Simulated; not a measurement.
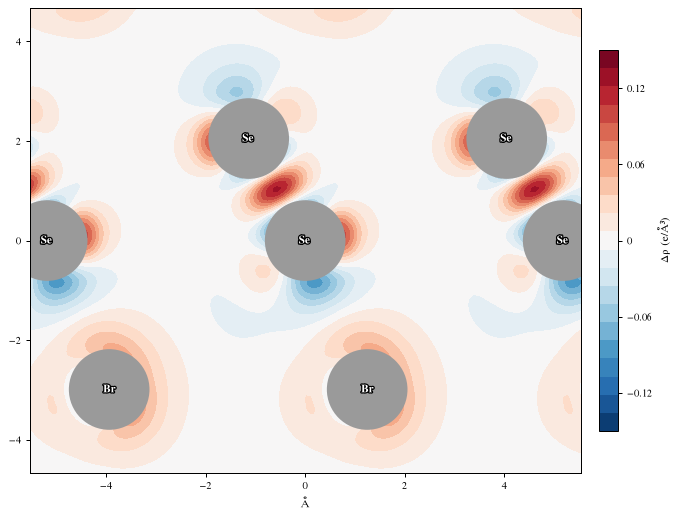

*PdSe$_{6}$Br$_{2}$. Deformation density (self-consistent density less superposed neutral spherical atoms): a map on the (011) plane of the conventional cell, with grey discs over the atomic cores. Cores are masked to 0.9 Å (Pd), 0.8 Å (Se) and 0.8 Å (Br).*

Space group P-1; not relaxed (largest force 0.4 eV/Å). The cell comes from a database of computed structures, not from a measurement.

Theory: DFT r2SCAN, scalar-relativistic, plane waves, PAW.

In a PAW calculation such maps are meaningful between the atoms, not at the nuclei.

The calculation's input:

```
crystal:
  lattice:
    - [5.1831757091, 0.0, 0.0]
    - [0.5907619397, 7.7536027076, 0.0]
    - [1.4279419837, 3.3398417245, 7.4149793893]
  atoms:
    - { symbol: Pd, position: [0.0, 0.0, 0.0] }
    - { symbol: Se, position: [0.03253997, 0.52420329, 0.75067837] }
    - { symbol: Se, position: [0.96746003, 0.47579671, 0.24932163] }
    - { symbol: Se, position: [0.15006926, 0.74846032, 0.26340332] }
    - { symbol: Se, position: [0.14944601, 0.23393365, 0.48312656] }
    - { symbol: Se, position: [0.85055399, 0.76606635, 0.51687344] }
    - { symbol: Se, position: [0.84993074, 0.25153968, 0.73659668] }
    - { symbol: Br, position: [0.33670876, 0.87874953, 0.82261976] }
    - { symbol: Br, position: [0.66329124, 0.12125047, 0.17738024] }
basis:
  ecutwfc: 500
  fft_grid_basis: typed
kpoints:
  mp_grid: { grid: [6, 4, 4] }
hamiltonian:
  xc: r2scan
scf:
  occupations: { method: gaussian, width: 0.05 }
output:
  forces: true
  stress: true
  eigenvalues: true
  bader: true
  write_density: true
  volumetric_format: npy
  elf: true
```

Command:

```sh
dft run input.yaml --threads 2 --pin off --max-ram 4096MiB --backend cpu --events-out ev --progress --plain --runs-dir out
```

The picture shows the conventional cell (a = 5.18 Å, b = 7.78 Å, c = 8.26 Å, α = 65.39°, β = 80.04°, γ = 85.64°).

Question: What does the deformation density say about the bonding?

Answer: Se–Se (2.34 Å): Δρ is +0.13 e/Å³ at the midpoint, where it peaks: a build-up of bond charge.
Pd–Se (2.44 Å): Δρ is +0.1 e/Å³ at the midpoint (this contact isn't in the plane drawn).
Br–Pd (2.47 Å): Δρ is +0.06 e/Å³ at the midpoint, with a peak of 0.09 e/Å³ 1.1 Å from Br: covalent bond charge (this contact isn't in the plane drawn).
Over the whole cell, outside the masked cores, the largest gain, 0.15 e/Å³, lies 1.0 Å from a selenium nucleus and 1.4 Å from a palladium one, and the largest loss lies at the edge of the masked core of Pd.
In all about 0.24 e an atom is rearranged against the free atoms.
Bader charges: Pd +0.36, Se +0.04 to +0.12 and Br −0.42 e.

Question: Does the calculation give a gap?

Answer: It is gapped, with a Kohn–Sham gap of 1.3 eV on the k-point mesh.

Cost: the run behind this (9 atoms in its input) took 81 s on 2 threads of AMD EPYC 9R45 (Zen 5). The host was shared, and the program was a development build.
